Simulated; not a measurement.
# NbN: the cost of one run

Method: DFT PBEsol, scalar-relativistic, plane waves, PAW.

3 further runs of the same task are left out: 3 set aside as unsound or not needed.

### Step 1. Starting point

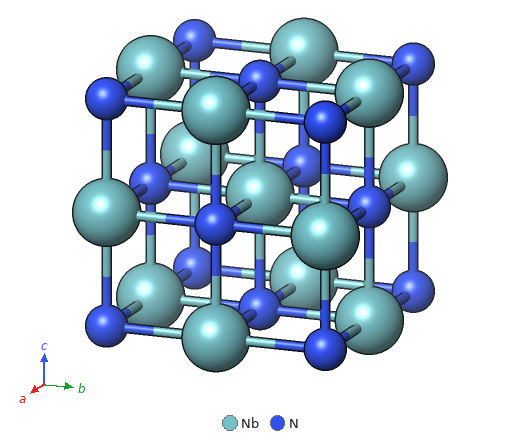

Start, viewed slightly off an axis; niobium teal, nitrogen blue. Atoms on the faces are drawn again on the opposite ones. The cell drawn here is the conventional one.

Structure file:

```cif
data_structure
_symmetry_space_group_name_H-M 'P 1'
_symmetry_Int_Tables_number 1
_cell_length_a 3.0984
_cell_length_b 3.0984
_cell_length_c 3.0984
_cell_angle_alpha 60.000
_cell_angle_beta 60.000
_cell_angle_gamma 60.000
_cell_volume 21.03
loop_
_atom_site_label
_atom_site_type_symbol
_atom_site_fract_x
_atom_site_fract_y
_atom_site_fract_z
_atom_site_occupancy
Nb1 Nb 0.50000 0.50000 0.50000 1
N1 N 0.00000 0.00000 0.00000 1
```

It is the result of an earlier relaxation at this level (volume 10.52 Å³/atom; gap on the mesh: none (metal)).

### Step 2. The cell under 25 GPa

What is minimised here is the enthalpy; the energy can go up as the cell is squeezed.

input.yaml reads:

```yaml
crystal:
  lattice:
    - [0.0, 2.1908865822, 2.1908865822]
    - [2.1908865822, 0.0, 2.1908865822]
    - [2.1908865822, 2.1908865822, 0.0]
  atoms:
    - { symbol: Nb, position: [0.5, 0.5, 0.5] }
    - { symbol: "N", position: [0.0, 0.0, 0.0] }
basis:
  ecutwfc: 420
kpoints:
  mp_grid: { grid: [16, 16, 16] }
hamiltonian:
  xc: pbesol
scf:
  occupations: { method: fermi_dirac, width: 0.15 }
output:
  forces: true
  stress: true
  eigenvalues: true
relax:
  adjacent_minimum: "off"
  f_tol: 0.001
  max_steps: 60
  cell: { stress_tol: 0.02, p_target: 25.0 }
```

Run with:

```console
> dft run input.yaml --threads 1 --pin off --max-ram 3072MiB --backend cpu --events-out ev --progress --plain --runs-dir out
```

What time and memory should one allow on 1 thread of AMD EPYC 9R45 (Zen 5), shared host?

About 9 s, with a peak of 0.41 GiB.
